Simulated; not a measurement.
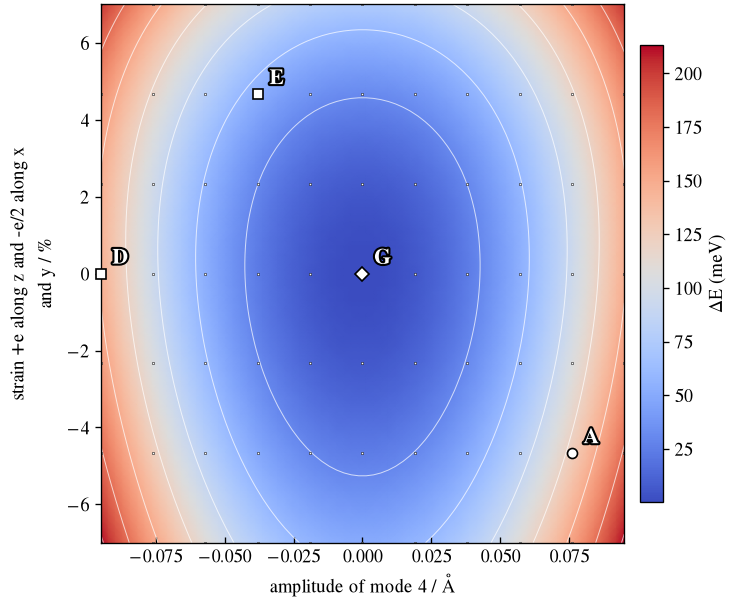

AlN (F-43m, No. 216; 2 atoms in the cell). 
- The energy is mapped over a normal mode and a strain (zone-centre modes of the 2-atom cell of this scan).
- First axis: amplitude of mode 4 (649 cm⁻¹), largest displacement in the unstrained cell. Second axis: strain +e along z and -e/2 along x and y.
- Nothing is relaxed (the pattern is fixed in fractional coordinates).
- The scan uses an 11 × 7 grid; 42 points were computed and 35 follow by symmetry.
- Points are written as (first, second).
- All energies are given in meV per cell relative to the lowest grid point.
- Theory: DFT PBEsol, scalar-relativistic, plane waves, PAW. Settings: cutoff 520 eV, k-mesh 10×10×10, gaussian smearing 0.05 eV, no spin polarisation.

The picture shows a smooth colour map with a few white contour lines, dots at the grid points, lettered points. Between grid points the surface is interpolated.

Is A the lowest point of the computed grid?

No. A lies 126 meV above the lowest grid point, which is at (0.000 Å, 0.00 %).

Rank the lettered points by energy, lowest first.

G (0 meV), E (53 meV), A (126 meV), D (147 meV).

What kind of point is each of A, E, G: minimum, saddle, maximum or slope?

A: on a slope; E: on a slope; G: minimum. (In these two coordinates alone; a stationary point may lie a little off the grid point.)

PAW datasets: the set soft_1.

The run behind this (2 atoms in its input) took 1.9 min (wall time) on one thread of Intel Xeon 6975P-C (Granite Rapids). Command: `dft run input.yaml --threads 1 --pin off --max-ram 2048MiB --backend cpu --events-out ev --progress --plain --runs-dir out`. The host was shared, so the time is rough. The program was a development build.
